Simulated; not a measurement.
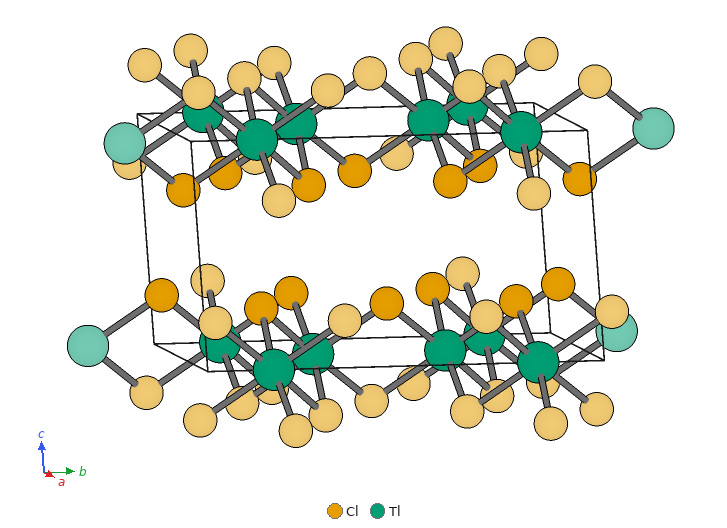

Drawn in the ball-and-stick manner and seen slightly off an axis. The parallelepiped is the conventional unit cell. Atoms of adjacent cells appear where they bond to atoms in the box, in fainter colours.

The cell is given by a = 6.649 Å, b = 11.494 Å, c = 6.635 Å, α = 90.00°, β = 108.41°, γ = 90.00°.

Sticks join Cl–Tl up to 3.21 Å (cut-off distances).

The composition is TlCl3.

### Which of the Bravais lattices applies?

Base-centred monoclinic.

### Which of the 230 space groups is it?

C2/m (No. 12), with Cl on 8j, Cl on 4i and Tl on 4g.

### Which atoms are bonded to Tl?

Six Cl in an octahedral arrangement at about 2.6 Å.

### What are the neighbours of Cl?

Each Cl has two Tl in a bent arrangement at about 2.6 Å.

### Describe the connectivity.

The contacts within bonding distance build TlCl3 layers parallel to (001).

The model was built from a structure based on an entry of the Materials Project. Earlier steps of the study may have refined or changed the cell and positions. It was run through an electronic-structure code as a DFT input.

Cost: the PBEsol single point behind this (8 atoms in its input) needed 68 s on 2 threads of Arm Neoverse V1, with a peak memory of 0.77 GiB. Launch command: `dft run input.yaml --threads 2 --pin off --max-ram 5632MiB --backend cpu --events-out ev --progress --plain --runs-dir out`. The host was shared, so the time is rough. The program was a development build.
